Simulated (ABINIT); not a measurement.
**Bethe–Salpeter calculation of BP (part 2 of 2)**

BP (F-43m, 2 atoms in the cell); Kohn-Sham DFT of a periodic cell, LDA, HGH LDA, GW-BSE, no spin polarisation (ABINIT 10.8.3); cutoff 653.07 eV, 5×5×5 k-mesh, fixed occupations. The structure derives from an entry of the Crystallography Open Database.

Geometry of the input (Å; fractional positions):
```
0.0000  2.2690  2.2690
2.2690  0.0000  2.2690
2.2690  2.2690  0.0000
P  0.7500  0.7500  0.7500
B  0.0000  0.0000  0.0000
```

Log, continued
```
 Mean square residual over all n,k,spin=   10.253E-18; max=  99.297E-18
 reduced coordinates (array xred) for    2 atoms
       0.750000000000      0.750000000000      0.750000000000
       0.000000000000      0.000000000000      0.000000000000
 rms dE/dt=  0.0000E+00; max dE/dt=  0.0000E+00; dE/dt below (all hartree)
    1       0.000000000000      0.000000000000      0.000000000000
    2       0.000000000000      0.000000000000      0.000000000000

 cartesian coordinates (angstrom) at end:
    1      3.40350000000000     3.40350000000000     3.40350000000000
    2      0.00000000000000     0.00000000000000     0.00000000000000

 cartesian forces (hartree/bohr) at end:
    1     -0.00000000000000    -0.00000000000000    -0.00000000000000
    2     -0.00000000000000    -0.00000000000000    -0.00000000000000
 frms,max,avg= 0.0000000E+00 0.0000000E+00   0.000E+00  0.000E+00  0.000E+00 h/b

 cartesian forces (eV/Angstrom) at end:
    1     -0.00000000000000    -0.00000000000000    -0.00000000000000
    2     -0.00000000000000    -0.00000000000000    -0.00000000000000
 frms,max,avg= 0.0000000E+00 0.0000000E+00   0.000E+00  0.000E+00  0.000E+00 e/A
 length scales=  1.000000000000  1.000000000000  1.000000000000 bohr
              =  0.529177210544  0.529177210544  0.529177210544 angstroms
 Fermi (or HOMO) energy (hartree) =   0.35122   Average Vxc (hartree)=  -0.39766
 Eigenvalues (hartree) for nkpt=  10  k points:
 kpt#   1, nband=  4, wtk=  0.00800, kpt=  0.0000  0.0000  0.0000 (reduced coord)
  -0.21463    0.35122    0.35122    0.35122
 prteigrs : prtvol=0 or 1, do not print more k-points.

--- !EnergyTerms
iteration_state     : {dtset: 1, }
comment             : Components of total free energy in Hartree
kinetic             :  4.75310854585040E+00
hartree             :  6.30389996823071E-01
xc                  : -2.80807898768610E+00
Ewald energy        : -1.04916197636976E+01
psp_core            : -1.54678602612249E-01
local_psp           : -3.00176545308806E+00
non_local_psp       :  1.56857552188435E+00
total_energy        : -9.50406874252618E+00
total_energy_eV     : -2.58618885461235E+02
band_energy         :  9.13489919584099E-01
...

 Cartesian components of stress tensor (hartree/bohr^3)
  sigma(1 1)=  2.69005776E-04  sigma(3 2)=  0.00000000E+00
  sigma(2 2)=  2.69005776E-04  sigma(3 1)=  0.00000000E+00
  sigma(3 3)=  2.69005776E-04  sigma(2 1)=  0.00000000E+00

-Cartesian components of stress tensor (GPa)         [Pressure= -7.9144E+00 GPa]
- sigma(1 1)=  7.91442316E+00  sigma(3 2)=  0.00000000E+00
- sigma(2 2)=  7.91442316E+00  sigma(3 1)=  0.00000000E+00
- sigma(3 3)=  7.91442316E+00  sigma(2 1)=  0.00000000E+00

================================================================================
== DATASET  2 ==================================================================

--- !DatasetInfo
iteration_state: {dtset: 2, }
dimensions: {natom: 2, nkpt: 125, mband: 14, nsppol: 1, nspinor: 1, nspden: 1, mpw: 903, }
cutoff_energies: {ecut:  24.0, pawecutdg:  -1.0, }
electrons: {nelect:   8.00000000E+00, charge:   0.00000000E+00, occopt:   1.00000000E+00, tsmear:   1.00000000E-02, }
meta: {optdriver: 0, ionmov: 0, optcell: 0, iscf: -2, paral_kgb: 0, }
...

 mkfilename : getden/=0, take file _DEN from output of DATASET   1.

 Exchange-correlation functional for the present dataset will be:
  LDA: Perdew-Wang 92 LSD fit to Ceperley-Alder data - ixc=7
  J.P.Perdew and Y.Wang, PRB 45, 13244 (1992)

 Real(R)+Recip(G) space primitive vectors, cartesian coordinates (Bohr,Bohr^-1):
 R(1)=  0.0000000  4.2877886  4.2877886  G(1)= -0.1166102  0.1166102  0.1166102
 R(2)=  4.2877886  0.0000000  4.2877886  G(2)=  0.1166102 -0.1166102  0.1166102
 R(3)=  4.2877886  4.2877886  0.0000000  G(3)=  0.1166102  0.1166102 -0.1166102
 Unit cell volume ucvol=  1.5766311E+02 bohr^3
 Angles (23,13,12)=  6.00000000E+01  6.00000000E+01  6.00000000E+01 degrees

 getcut: wavevector=  0.0000  0.0000  0.0000  ngfft=  30  30  30
         ecut(hartree)=     24.000   => boxcut(ratio)=   2.24587

 getcut : COMMENT -
  Note that boxcut > 2.2 ; recall that boxcut=Gcut(box)/Gcut(sphere) = 2
  is sufficient for exact treatment of convolution.
  Such a large boxcut is a waste : you could raise ecut
  e.g. ecut=   30.263529 Hartrees makes boxcut=2

--------------------------------------------------------------------------------

================================================================================
 Non-SCF case, kpt    1 (  0.02200  0.04200  0.06200), residuals and eigenvalues=
  1.89E-13  1.21E-13  3.67E-13  1.50E-13  5.80E-13  3.75E-13  3.76E-13  7.25E-13
  9.39E-13  3.32E-13  4.10E-13  6.56E-12  8.78E-12  1.42E-11
 -2.1275E-01  3.3904E-01  3.4292E-01  3.4908E-01  4.7444E-01  4.8300E-01
  4.8536E-01  6.2393E-01  7.6954E-01  7.7860E-01  7.9374E-01  9.2426E-01
  9.2666E-01  9.4223E-01
 prteigrs : prtvol=0 or 1, do not print more k-points.

--- !ResultsGS
iteration_state: {dtset: 2, }
comment   : Summary of ground state results
lattice_vectors:
- [  0.0000000,   4.2877886,   4.2877886, ]
- [  4.2877886,   0.0000000,   4.2877886, ]
- [  4.2877886,   4.2877886,   0.0000000, ]
lattice_lengths: [   6.06385,    6.06385,    6.06385, ]
lattice_angles: [ 60.000,  60.000,  60.000, ] # degrees, (23, 13, 12)
lattice_volume:   1.5766311E+02
convergence: {deltae:  0.000E+00, res2:  0.000E+00, residm:  9.973E-13, diffor:  0.000E+00, }
etotal    :  -9.50406874E+00
entropy   :   0.00000000E+00
fermie    :   3.51217302E-01
cartesian_stress_tensor: null
pressure_GPa: null
xred      :
- [  7.5000E-01,   7.5000E-01,   7.5000E-01,  P]
- [  0.0000E+00,   0.0000E+00,   0.0000E+00,  B]
cartesian_forces: null
force_length_stats: {min: null, max: null, mean: null, }
...

 Integrated electronic density in atomic spheres:
 ------------------------------------------------
 Atom  Sphere_radius  Integrated_density
    1        2.00000          2.93247801
    2        2.00000          2.70317114
================================================================================

 ----iterations are completed or convergence reached----

 Mean square residual over all n,k,spin=   43.085E-14; max=  99.729E-14
 reduced coordinates (array xred) for    2 atoms
       0.750000000000      0.750000000000      0.750000000000
       0.000000000000      0.000000000000      0.000000000000

 cartesian coordinates (angstrom) at end:
    1      3.40350000000000     3.40350000000000     3.40350000000000
    2      0.00000000000000     0.00000000000000     0.00000000000000
 length scales=  1.000000000000  1.000000000000  1.000000000000 bohr
              =  0.529177210544  0.529177210544  0.529177210544 angstroms
 Eigenvalues (hartree) for nkpt= 125  k points:
 kpt#   1, nband= 14, wtk=  0.00800, kpt=  0.0220  0.0420  0.0620 (reduced coord)
  -0.21275    0.33904    0.34292    0.34908    0.47444    0.48300    0.48536    0.62393
   0.76954    0.77860    0.79374    0.92426    0.92666    0.94223
 prteigrs : prtvol=0 or 1, do not print more k-points.

================================================================================
== DATASET  3 ==================================================================

--- !DatasetInfo
iteration_state: {dtset: 3, }
dimensions: {natom: 2, nkpt: 125, mband: 8, nsppol: 1, nspinor: 1, nspden: 1, mpw: 903, }
cutoff_energies: {ecut:  24.0, pawecutdg:  -1.0, }
electrons: {nelect:   8.00000000E+00, charge:   0.00000000E+00, occopt:   1.00000000E+00, tsmear:   1.00000000E-02, }
meta: {optdriver: 99, bs_calctype: 1, bs_algorithm: 1, }
...

 mkfilename : getwfk/=0, take file _WFK from output of DATASET   2.

 mkfilename : getden/=0, take file _DEN from output of DATASET   1.

 Exchange-correlation functional for the present dataset will be:
  LDA: Perdew-Wang 92 LSD fit to Ceperley-Alder data - ixc=7
  J.P.Perdew and Y.Wang, PRB 45, 13244 (1992)

 Exciton: Calculation of dielectric properties by solving the Bethe-Salpeter equation
 in frequency domain and reciprocal space on a transitions basis set.
 Based on a program developed by L. Reining, V. Olevano, F. Sottile,
 S. Albrecht, and G. Onida. Incorporated in ABINIT by M. Giantomassi.

 Real(R)+Recip(G) space primitive vectors, cartesian coordinates (Bohr,Bohr^-1):
 R(1)=  0.0000000  4.2877886  4.2877886  G(1)= -0.1166102  0.1166102  0.1166102
 R(2)=  4.2877886  0.0000000  4.2877886  G(2)=  0.1166102 -0.1166102  0.1166102
 R(3)=  4.2877886  4.2877886  0.0000000  G(3)=  0.1166102  0.1166102 -0.1166102
 Unit cell volume ucvol=  1.5766311E+02 bohr^3
 Angles (23,13,12)=  6.00000000E+01  6.00000000E+01  6.00000000E+01 degrees
--------------------------------------------------------------------------------

 ==== K-mesh for the wavefunctions ====
 Number of points in the irreducible wedge :   125
 Reduced coordinates and weights :

     1)     2.20000000E-02  4.20000000E-02  6.20000000E-02       0.00800
     2)     2.22000000E-01  4.20000000E-02  6.20000000E-02       0.00800
     3)     4.22000000E-01  4.20000000E-02  6.20000000E-02       0.00800
     4)    -3.78000000E-01  4.20000000E-02  6.20000000E-02       0.00800
   [... 121 further points ...]

 Together with 24 symmetry operations and time-reversal symmetry
 yields   125 points in the full Brillouin Zone.

 ==== Q-mesh for the screening function ====
 Number of points in the irreducible wedge :    10
 Reduced coordinates and weights :

     1)     0.00000000E+00  0.00000000E+00  0.00000000E+00       0.00800
     2)     2.00000000E-01  0.00000000E+00  0.00000000E+00       0.06400
     3)     4.00000000E-01  0.00000000E+00  0.00000000E+00       0.06400
     4)     2.00000000E-01  2.00000000E-01  0.00000000E+00       0.04800
     5)     4.00000000E-01  2.00000000E-01  0.00000000E+00       0.19200
     6)    -4.00000000E-01  2.00000000E-01  0.00000000E+00       0.19200
     7)    -2.00000000E-01  2.00000000E-01  0.00000000E+00       0.09600
     8)     4.00000000E-01  4.00000000E-01  0.00000000E+00       0.04800
     9)    -4.00000000E-01  4.00000000E-01  0.00000000E+00       0.09600
    10)    -4.00000000E-01  4.00000000E-01  2.00000000E-01       0.19200

 Together with 24 symmetry operations and time-reversal symmetry
 yields   125 points in the full Brillouin Zone.

 vcoul_init : cutoff-mode = AUXILIARY_FUNCTION
 q-points for optical limit:   1
     1)      0.000010    0.000020    0.000030
 setmesh: FFT mesh size selected  =    20x   20x   20
          total number of points  =         8000

 ==== Fundamental parameters for the solution of the Bethe-Salpeter equation: ====
 Algorithm: Direct diagonalization.
 Dimension of the v, W matrices,  npweps  = 59
 Cutoff for the wavefunctions,    npwwfn  = 893
 Number of k-points in the IBZ,   nkibz   = 125
 Highest empty band included,     nband   = 8
 === Spin UP ===
 Number of resonant transitions          2000
 Lowest occupied state                   1
 Highest occupied state                  4
 Lowest unoccupied state                 5
 Highest unoccupied state                8
 Minimum frequency [eV]           Emin    =   0.00
 Maximum frequency [eV]           Emax    =  11.00
 Frequency step [eV]              dE      =   0.05
 Lorentzian broadening [eV]       eta     =   0.20
 RPA L0 with KS energies and KS wavefunctions
 Scissors operator energy [eV] =          1.00
 Local fields effects (v term) included
 Excitonic effects (W term) included
 Full W_GG' included
 W is approximated with the model dielectric function
 Resonant-only calculation (Hermitian case)

 Calculating epsilon_Macro(q-->0,w), along the following directions:
 q = (  0.787994  0.000000  0.000000) [r.l.u.]
 q = (  0.000000  0.787994  0.000000) [r.l.u.]
 q = (  0.000000  0.000000  0.787994) [r.l.u.]
 q = (  0.000000  0.682423  0.682423) [r.l.u.]
 q = (  0.682423  0.000000  0.682423) [r.l.u.]
 q = (  0.682423  0.682423  0.000000) [r.l.u.]
 Number of electrons calculated from density =    8.0000; Expected =    8.0000
 average of density, n =  0.050741
 r_s =    1.6757
 omega_plasma =   21.7288 [eV]

 Direct diagonalization of the resonant excitonic Hamiltonian, Matrix size= 2000
 Excitonic eigenvalues in eV up to n=   32
   4.11757   4.27469   4.34619   4.38734   4.40244   4.50798   4.58798   4.62322
   4.63299   4.67711   4.70812   4.87984   4.92503   4.94389   5.01938   5.02231
   5.03126   5.14321   5.19755   5.21102   5.22262   5.24607   5.25138   5.28787
   5.31059   5.34542   5.37396   5.40336   5.41706   5.43511   5.44144   5.46757

 First excitonic eigenvalue=    4.12 [eV]
 Last  excitonic eigenvalue=   24.20 [eV]

 GW  direct gap       4.41  0.00 [eV]
 EXC direct gap       4.12  0.00 [eV]
 EXC binding energy   0.29  0.00 [eV]

 Excitonic eigenvalues up to the GW energy gap [eV]
  1 (  4.12  0.00)
  2 (  4.27  0.00)
  3 (  4.35  0.00)
  4 (  4.39  0.00)
  5 (  4.40  0.00)

 Macroscopic dielectric function:
 omega [eV] <KS_RPA_nlf>  <GW_RPA_nlf>  <BSE>
   0.0000  10.3845   0.0000   8.9906   0.0000   9.9650   0.0000
   0.0500  10.3853   0.0061   8.9911   0.0036   9.9657   0.0051
   0.1000  10.3876   0.0123   8.9924   0.0073   9.9676   0.0103
   0.1500  10.3914   0.0184   8.9947   0.0109   9.9708   0.0154
   0.2000  10.3967   0.0246   8.9978   0.0145   9.9753   0.0206
   0.2500  10.4036   0.0308   9.0019   0.0182   9.9810   0.0258
   0.3000  10.4120   0.0370   9.0069   0.0219   9.9881   0.0310
   0.3500  10.4220   0.0433   9.0128   0.0255   9.9964   0.0362
   0.4000  10.4335   0.0496   9.0196   0.0292  10.0061   0.0415
   0.4500  10.4466   0.0560   9.0274   0.0330  10.0171   0.0468

 Writing KS-RPA macroscopic dielectric function without local fields to file: runo_DS3_RPA_NLF_MDF
 Writing GW-RPA macroscopic dielectric function without local fields to file: runo_DS3_GW_NLF_MDF
 Writing EXC Macroscopic dielectric function to file: runo_DS3_EXC_MDF

== END DATASET(S) ==============================================================
================================================================================

 -outvars: echo values of variables after computation  --------
            acell      1.0000000000E+00  1.0000000000E+00  1.0000000000E+00 Bohr
           etotal1    -9.5040687425E+00
           etotal3     0.0000000000E+00
            fcart1    -0.0000000000E+00 -0.0000000000E+00 -0.0000000000E+00
                      -0.0000000000E+00 -0.0000000000E+00 -0.0000000000E+00
            fcart3     0.0000000000E+00  0.0000000000E+00  0.0000000000E+00
                       0.0000000000E+00  0.0000000000E+00  0.0000000000E+00
            rprim      0.0000000000E+00  4.2877885797E+00  4.2877885797E+00
                       4.2877885797E+00  0.0000000000E+00  4.2877885797E+00
                       4.2877885797E+00  4.2877885797E+00  0.0000000000E+00
           strten1     2.6900577553E-04  2.6900577553E-04  2.6900577553E-04
                       0.0000000000E+00  0.0000000000E+00  0.0000000000E+00
           strten3     0.0000000000E+00  0.0000000000E+00  0.0000000000E+00
                       0.0000000000E+00  0.0000000000E+00  0.0000000000E+00
           xangst      3.4035000000E+00  3.4035000000E+00  3.4035000000E+00
                       0.0000000000E+00  0.0000000000E+00  0.0000000000E+00
             xred      7.5000000000E-01  7.5000000000E-01  7.5000000000E-01
                       0.0000000000E+00  0.0000000000E+00  0.0000000000E+00
 Calculation completed.
```

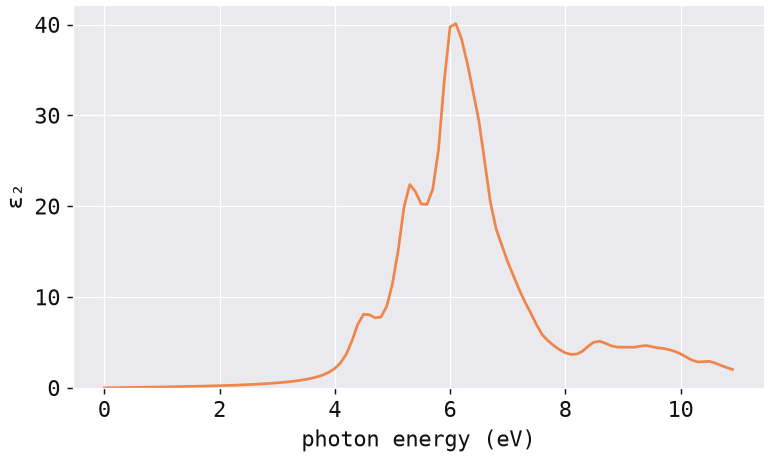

*Imaginary part of the dielectric function (first component that the program prints).*

The highest peak, 40.1, lies at 6.10 eV.

Results in brief

- outcome: converged
- space group (tolerance 0.01 Å): F-43m (216)
- electrons treated: 8
- free energy: −258.6189 eV
- Fermi energy: 9.557 eV
- pressure: −7.91 GPa
- largest force (length of the vector): under 0.001 eV/Å

Remarks

Also noted for this run: Wrong value for nkref: nkref= 125 nkbz= 6000 nkbzmx =6000; Hacking the rottb tables!; Im epsilon for omega= #eV is not yet zero, epsilon_2= # Kramers Kronig test could give wrong results; Im epsilon for omega= # eV is not yet zero, epsilon_2= # f-sum rule test could give wrong results. Points of doubt noted for this run: cutoff too low for stress; k mesh coarse for spectra. The cell is under a tension of 7.9 GPa at this level, so it is not at its volume of zero pressure.

Hardware: one thread of Intel Xeon Platinum 8488C (Sapphire Rapids). The host was shared with other jobs.
